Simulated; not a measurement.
LiIn$_{18}$P$_{18}$ (cell with a defect)

Input file:

```
crystal:
  lattice:
    - [6.3094134886, -3.6427415761, 6.9050500627]
    - [0.0, 7.2854831521, 6.9050500627]
    - [-6.3094134886, -3.6427415761, 6.9050500627]
  atoms:
    - { symbol: In, position: [0.6111672575, 0.2778339242, 0.6111672575] }
    - { symbol: In, position: [0.2778339242, 0.6111672575, 0.6111672575] }
    - { symbol: In, position: [0.9445005908, 0.2778339242, 0.2778339242] }
    - { symbol: In, position: [0.2778339242, 0.2778339242, 0.9445005908] }
    - { symbol: In, position: [0.6111672575, 0.6111672575, 0.2778339242] }
    - { symbol: In, position: [0.9445005908, 0.9445005908, 0.6111672575] }
    - { symbol: In, position: [0.2778339242, 0.9445005908, 0.2778339242] }
    - { symbol: In, position: [0.9445005908, 0.6111672575, 0.9445005908] }
    - { symbol: In, position: [0.6111672575, 0.9445005908, 0.9445005908] }
    - { symbol: In, position: [0.2222783686, 0.2222783686, 0.5556117019] }
    - { symbol: In, position: [0.8889450353, 0.5556117019, 0.5556117019] }
    - { symbol: In, position: [0.5556117019, 0.2222783686, 0.2222783686] }
    - { symbol: In, position: [0.8912162145, 0.2201561093, 0.8815516677], spin: 0.1 }
    - { symbol: In, position: [0.2222783686, 0.5556117019, 0.2222783686] }
    - { symbol: In, position: [0.5556117019, 0.8889450353, 0.5556117019] }
    - { symbol: In, position: [0.8844250672, 0.8862068743, 0.2238578648], spin: 0.1 }
    - { symbol: In, position: [0.5556117019, 0.5556117019, 0.8889450353] }
    - { symbol: In, position: [0.2190062361, 0.8763697763, 0.9009109257], spin: 0.1 }
    - { symbol: P, position: [0.7360552981, 0.4027219647, 0.7360552981] }
    - { symbol: P, position: [0.4027219647, 0.7360552981, 0.7360552981] }
    - { symbol: P, position: [0.0693886314, 0.4027219647, 0.4027219647] }
    - { symbol: P, position: [0.4027219647, 0.4027219647, 0.0693886314] }
    - { symbol: P, position: [0.7360552981, 0.7360552981, 0.4027219647] }
    - { symbol: P, position: [0.0753136075, 0.0724407072, 0.7310092988], spin: 0.1 }
    - { symbol: P, position: [0.4027219647, 0.0693886314, 0.4027219647] }
    - { symbol: P, position: [0.0752715578, 0.7281242187, 0.0726983895], spin: 0.1 }
    - { symbol: P, position: [0.748675961, 0.0756627813, 0.0695553104], spin: 0.1 }
    - { symbol: P, position: [0.3471664092, 0.3471664092, 0.6804997425] }
    - { symbol: P, position: [0.0138330758, 0.6804997425, 0.6804997425] }
    - { symbol: P, position: [0.6804997425, 0.3471664092, 0.3471664092] }
    - { symbol: P, position: [0.0222862731, 0.3531139536, 0.0190778402], spin: 0.1 }
    - { symbol: P, position: [0.3471664092, 0.6804997425, 0.3471664092] }
    - { symbol: P, position: [0.6804997425, 0.0138330758, 0.6804997425] }
    - { symbol: P, position: [0.0152857259, 0.0136410274, 0.346379806], spin: 0.1 }
    - { symbol: P, position: [0.6804997425, 0.6804997425, 0.0138330758] }
    - { symbol: P, position: [0.3491554145, 0.017214039, 0.0125675125], spin: 0.1 }
    - { symbol: Li, position: [0.061948207, 0.0757220058, 0.046188071], spin: 0.1 }
  host:
    lattice:
      - [4.2062756591, 0.0, 0.0]
      - [-2.1031378295, 3.6427415761, 0.0]
      - [0.0, 0.0, 6.9050500627]
    atoms:
      - { symbol: In, position: [0.6666666667, 0.3333333333, 0.5001684392] }
      - { symbol: In, position: [0.3333333333, 0.6666666667, 0.0001684392] }
      - { symbol: P, position: [0.6666666667, 0.3333333333, 0.8748325608] }
      - { symbol: P, position: [0.3333333333, 0.6666666667, 0.3748325608] }
basis:
  ecutwfc: 420
  xc_grid: 2
kpoints:
  mp_grid: { grid: [2, 2, 2], shift: [0.5, 0.5, 0.5] }
hamiltonian:
  xc: pbe
scf:
  occupations: { method: gaussian, width: 0.01 }
output:
  forces: true
  stress: false
  eigenvalues: true
  populations: true
  charged_corrections:
    defect_position: [0.05952381, 0.05952381, 0.05952381]
    epsilon: [[13.8952, 0.0, 0.0], [0.0, 13.8952, 0.0], [0.0, 0.0, 14.9082]]
  write_density: true
  write_potential: true
  elf: true
  volumetric_format: npy
magnetization:
  spin_polarized: true
relax:
  adjacent_minimum: "off"
  f_tol: 0.025
  max_steps: 45
```

Launched as:

```sh
dft run input.yaml --threads 4 --pin off --max-ram 10240MiB --backend cpu --events-out ev --progress --plain --runs-dir out
```

The fields are those of the run's last geometry, not of the input's.

The program warned that a starting moment wasn't kept; spin-polarised, but the moments vanished.

Theory: DFT PBE, scalar-relativistic, plane waves, PAW.

Core electrons are frozen (PAW), and the valence fields are smoothed inside the atomic spheres.

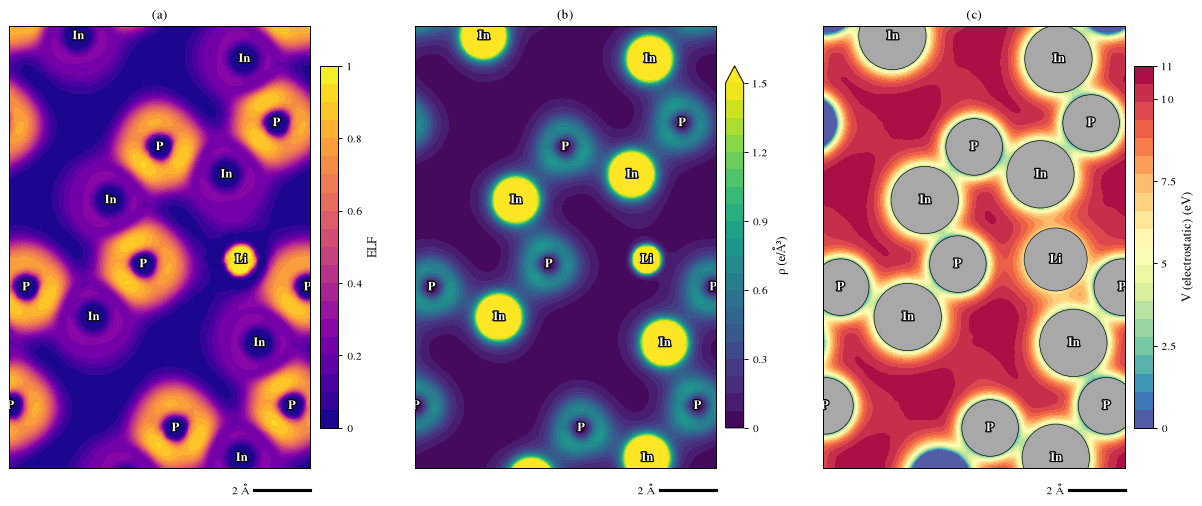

Figure 1. (a) ELF; (b) valence charge density (pseudo); (c) electrostatic potential energy of an electron on the (011̄) plane of the calculation cell. Grey discs cover the atomic cores in the potential map.

> Read the bonding off the picture.

The section cuts through In, P and Li sites.
In–P (2.56 Å): the density is about 0.44 e/Å³ at the midpoint; the ELF peaks at about 0.90 in the valence shell of P, 0.9 Å from its nucleus, and is about 0.55 at the midpoint.
Li–P (2.57 Å): ρ is about 0.23 e/Å³ halfway; the ELF peaks at about 0.80 in the valence shell of P, 0.9 Å from its nucleus, and is about 0.70 at the midpoint.
In–P (2.59 Å): the density is about 0.42 e/Å³ at the midpoint; the ELF peaks at about 0.90 in the valence shell of P, 0.9 Å from its nucleus, and is about 0.55 at the midpoint.
In–P (2.61 Å): the density is about 0.39 e/Å³ at the midpoint; the ELF peaks at about 0.90 in the valence shell of P, 0.9 Å from its nucleus, and is about 0.50 at the midpoint.
Between the atoms the lowest density in this plane is 0.009 e/Å³.
The features right at Li lie inside the PAW spheres, where the map follows smoothed inner orbitals and isn't to be read closely.
Outside the cores the potential energy rises away from the atoms and is highest about 2.5 Å from the nearest atoms; its zero is arbitrary.

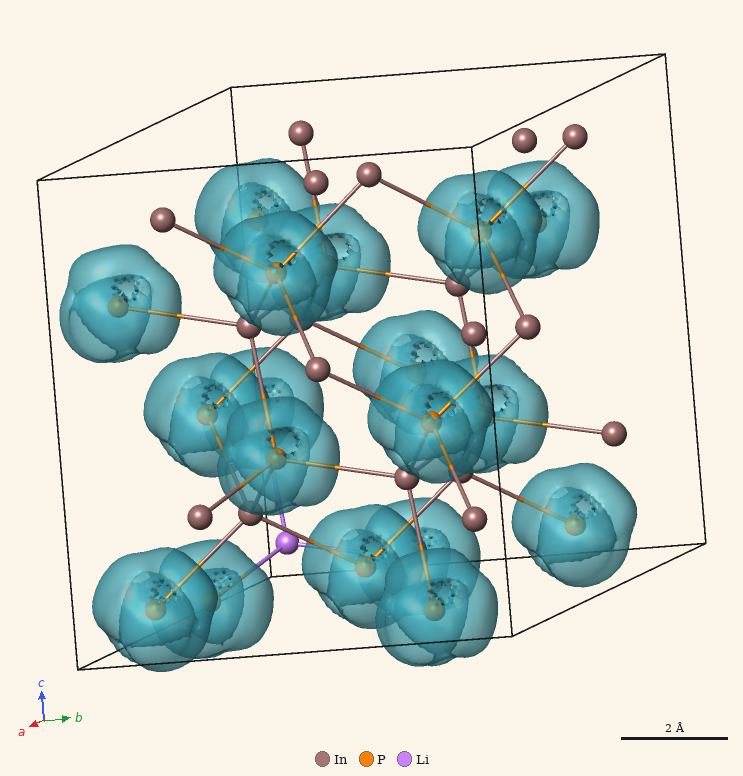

Figure 2. Isosurface of the ELF at 0.75 (cyan), seen slightly off an axis. Core shells and regions of very low density are left out. Sticks mark near contacts.

> Identify the bonds, lone pairs and shells in this picture.

The surface consists of 18 regions wrapped around P (the valence shell of each), counted in one cell of 37 atoms. Any copies at cell faces, edges or corners count once. Profiles from the grid: In–P (2.53 Å): the ELF peaks at about 0.90 in the valence shell of P, 0.9 Å from its nucleus, and is about 0.55 at the midpoint.

> Does the calculation give a band gap?

It has no gap at the Fermi level in this calculation.

Cost: the PBE relaxation behind this (37 atoms in its input) took 9.1 min of wall time on 4 threads of Arm Neoverse V1, with a peak memory of 3.9 GiB. The machine was shared, and the program was a development build.
